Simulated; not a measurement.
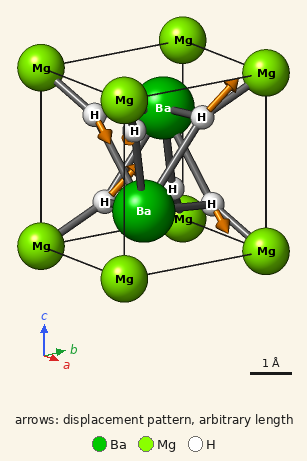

Lattice vibrations of solid Ba$_{2}$MgH$_{6}$, space group P-3m1 (No. 164), at the zone centre. The optical levels lie at 102, 106 (×2), 171, 249 (×2), 462, 573 (×2), 606 (×2), 620, 651, 723 (×2), 747 (×2), 812, 961 (×2), 1061, 1073 (×2), 1196 cm⁻¹. One mode is drawn. Displacements are drawn as orange arrows; their common scale and sign are arbitrary. Style: ball-and-stick. Shown: the cell of the calculation, slightly off an axis.

These are results of DFT PBEsol, scalar-relativistic, plane waves, PAW, not measurements. (plane-wave cutoff 420 eV; k-point mesh 6 × 6 × 6; occupations gaussian; smearing width 0.05 eV; no spin polarisation)

Frequencies are those without the non-analytic (LO–TO) term.

Q: To which level does it belong?

A: The level at 1073 cm⁻¹. This is the E_u mode (doubly degenerate; one member of the set is drawn), optical level 15 of 16, counted from below, infrared-active by symmetry. The Ba atoms stay at rest; the Mg atoms hardly move; it stretches the shortest H–Mg bonds (1.97 Å); the kinetic energy is shared as H 99 %, Mg 1 %.

Time and hardware: the PBEsol phonon run behind this took 68 s of wall time on 2 threads of Arm Neoverse V1, with a peak memory of 0.6 GiB. Command: `dft run input.yaml --threads 2 --pin off --max-ram 5120MiB --backend cpu --events-out ev --progress --plain --runs-dir out`. The host was shared, and the program was a development build.
